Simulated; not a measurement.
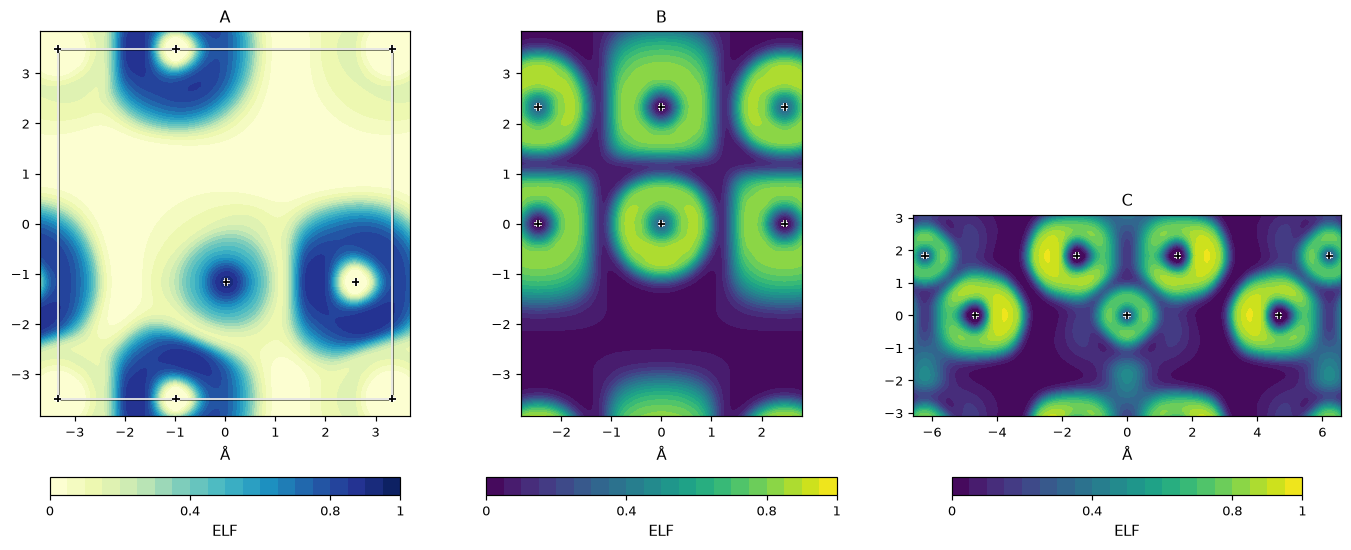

The electron localisation function of 3 systems, each on a plane through atoms (crosses mark nuclei in the plane).

Computed with an electronic-structure code, DFT, r2SCAN, plane waves, PAW.

System 1: ZnCdS2, the (110) plane of the conventional cell. Space group P3m1; a cell that goes back to a database of computed crystals (as listed there, or changed since), not necessarily the ambient phase; started from the database structure prototype, which need not be the ambient phase; changed on purpose from its base cell (hydrostatic strain +1.5%); computed pressure about −3 GPa in this cell.

```
Zn Cd S
1.0
     4.02558    0.00000    0.00000
    -2.01279    3.48625    0.00000
     0.00000    0.00000    6.67747
Zn Cd S
1 1 2
Direct
  0.00000 0.00000 0.00108
  0.33333 0.66667 0.50522
  0.33333 0.66667 0.89129
  0.00000 0.00000 0.35441
```

System 2: YN, the (110) plane of the conventional cell. Space group P6₃/mmc; a cell that goes back to a database of computed crystals (as listed there, or changed since), not necessarily the ambient phase; started from the database structure prototype, which need not be the ambient phase; changed on purpose from its base cell (hydrostatic strain +0.3%).

```
CELL_PARAMETERS angstrom
4.03106 0.00000 0.00000
-2.01553 3.49100 0.00000
0.00000 0.00000 4.91870
ATOMIC_POSITIONS crystal
Y 0.33333 0.66667 0.75000
Y 0.66667 0.33333 0.25000
N 0.33333 0.66667 0.25000
N 0.66667 0.33333 0.75000
```

System 3: MoS2, the (110) plane of the conventional cell. Space group P6₃/mmc; started from the measured structure prototype, which need not be the ambient phase; computed without spin polarisation.

**Match each panel to its system.**

Panel A is system 1, ZnCdS2: the plane holds Zn, Cd and S. Zn–S (2.36 Å): the ELF peaks at about 0.90 in the valence shell of S, 0.9 Å from its nucleus, and is about 0.55 at the midpoint. Panel B is system 2, YN: the plane holds Y and N. Y–N (2.33 Å): the ELF peaks at about 0.80 in the valence shell of N, 0.6 Å from its nucleus, and drops to about 0.15 between the two atoms; a closed-shell, largely ionic contact. Panel C is system 3, MoS2: the plane holds Mo and S. Mo–S (2.40 Å): the ELF peaks at about 0.85 in the valence shell of S, 0.8 Å from its nucleus, and is about 0.45 at the midpoint.

Time and hardware: 3 timed runs behind this (r2SCAN single point; inputs of 4 to 6 atoms) took 4.5 to 14 s of wall time each, on 4 threads of Arm Neoverse V1 or Arm Neoverse V2. Launch command: `dft run input.yaml --threads 4 --pin off --max-ram 4608MiB --backend cpu --events-out ev --progress --plain --runs-dir out`. The hosts were shared with other jobs. The program was a development build.
